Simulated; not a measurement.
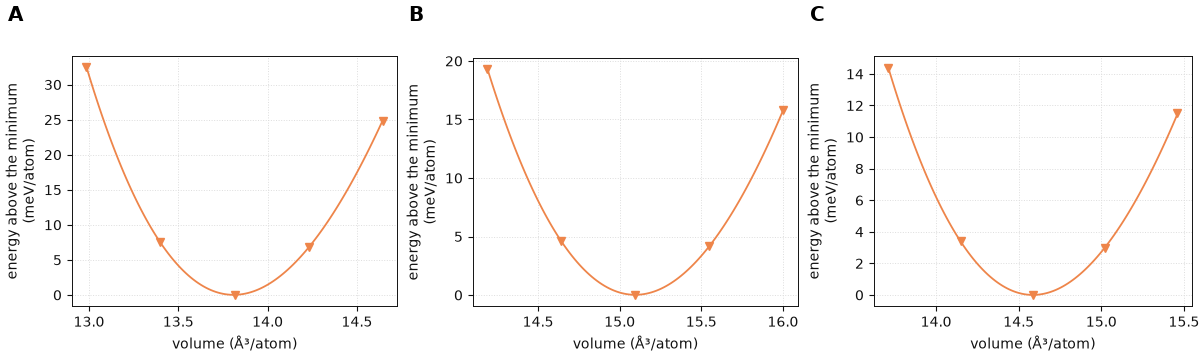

Each panel shows the energy above the minimum against volume for one of these solids: MnRh, Pm-3m (No. 221); RbVF₃, Pm-3m (No. 221); Ti₂Co, Fd-3m (No. 227).

Calculation: third-order Birch-Murnaghan fit to density functional energies at scaled volumes of the given relaxed cell, shape and atoms relaxed at each volume; energies count from the fitted minimum; plane waves with PAW datasets, Γ-centred k mesh. Level: r2SCAN, collinear spin. The state reached is ferromagnetic.

> Match the panels to the solids.

A is MnRh (energy above the minimum from 0.0 meV/atom to 32.5 meV/atom, V0 13.81 Å³/atom, B0 182 GPa); B is Ti₂Co (energy above the minimum from 0.0 meV/atom to 19.3 meV/atom, V0 15.09 Å³/atom, B0 103 GPa); C is RbVF₃ (energy above the minimum from 0.0 meV/atom to 14.4 meV/atom, V0 14.59 Å³/atom, B0 78.2 GPa).

For MnRh, limits of the calculation: state may not be the lowest.

For RbVF₃, limits of the calculation: another magnetic order may lie lower; state may not be the lowest.

For Ti₂Co, limits of the calculation: state may not be the lowest.

Timing: 15 of the runs behind this (inputs of 2 to 6 atoms) took 25 s to 9.9 min of wall time each (median 2.5 min), on one thread of Arm Neoverse V1 or Arm Neoverse V2. The hosts were shared with other jobs. The program was a development build.
